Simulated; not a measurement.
Here is a crystal structure:

```xyz
4
Lattice="3.0195 0.0000 0.0000 -1.5097 2.6149 0.0000 0.0000 0.0000 4.8930" Properties=species:S:1:pos:R:3 pbc="T T T"
Al    0.0000    0.0000    4.8894
Ga    1.5097    0.8716    2.4327
N     1.5097    0.8716    0.5471
N     0.0000    0.0000    3.0736
```

Say what kind of structure these coordinates give.

Answer. The structure is one of AlGaN$_{2}$. Space group P3m1 (No. 156), lattice primitive hexagonal. With Z = 1, the cell contains 1 Al, 1 Ga, 2 N. Al is coordinated by four N in a tetrahedral arrangement at 1.82 to 1.83 Å. The coordination shell of Ga holds four N in a tetrahedral arrangement at 1.86 to 1.89 Å. N takes two kinds of site: 1c with three Al and one Ga in a tetrahedral arrangement (1.83 Å to Al, 1.89 Å to Ga); 1a with three Ga and one Al in a tetrahedral arrangement (1.86 Å to Ga, 1.82 Å to Al). The bonds build a three-dimensional framework.

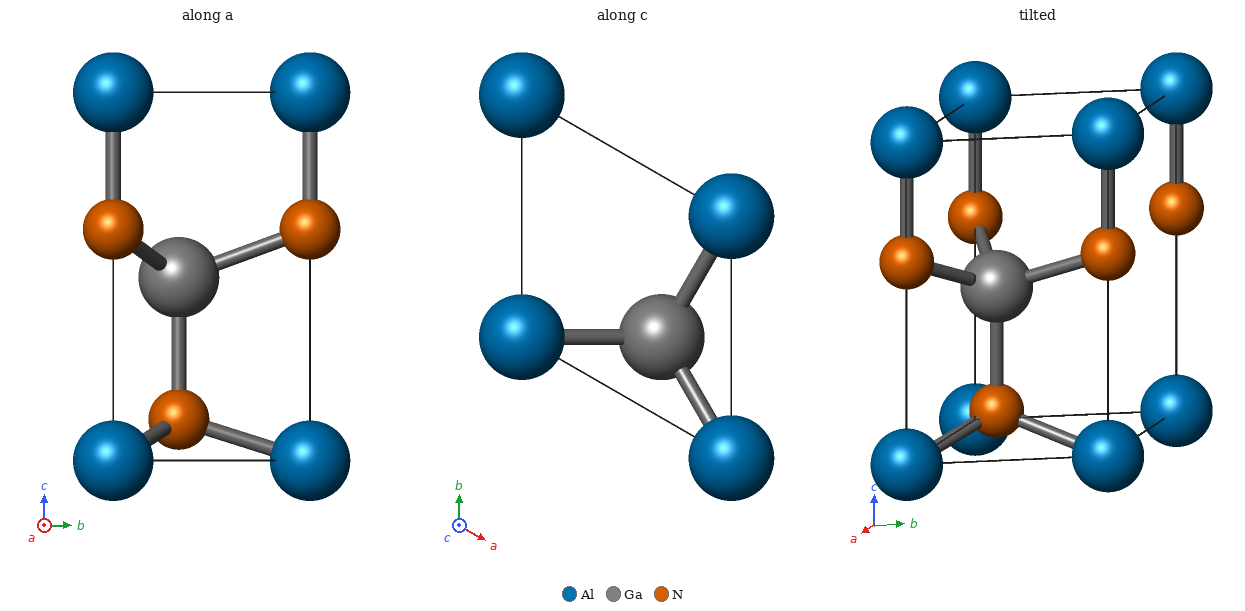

Structure drawing (ball-and-stick), viewed along the a axis, along the c axis and slightly off an axis. The box is the conventional unit cell; atoms on or close to its faces, edges and corners are drawn wherever they repeat.

The model was built from a structure listed in the Materials Project. The cell was then strained or its atoms displaced on purpose. An electronic-structure calculation with the program was run on it.

At this level of theory the run's own cell isn't at rest (compressed, at 31 GPa), so its distances can differ from those at equilibrium, the more so the softer the solid.

The r2SCAN single point behind this (4 atoms in its input) took 18 s (wall time) on one thread of Intel Xeon at 2.7 GHz, with a peak memory of 0.5 GiB. Launch command: `dft run input.yaml --threads 1 --pin off --max-ram 2560MiB --backend cpu --events-out ev --progress --plain --runs-dir out`. The host was shared with other jobs. The program was a development build.
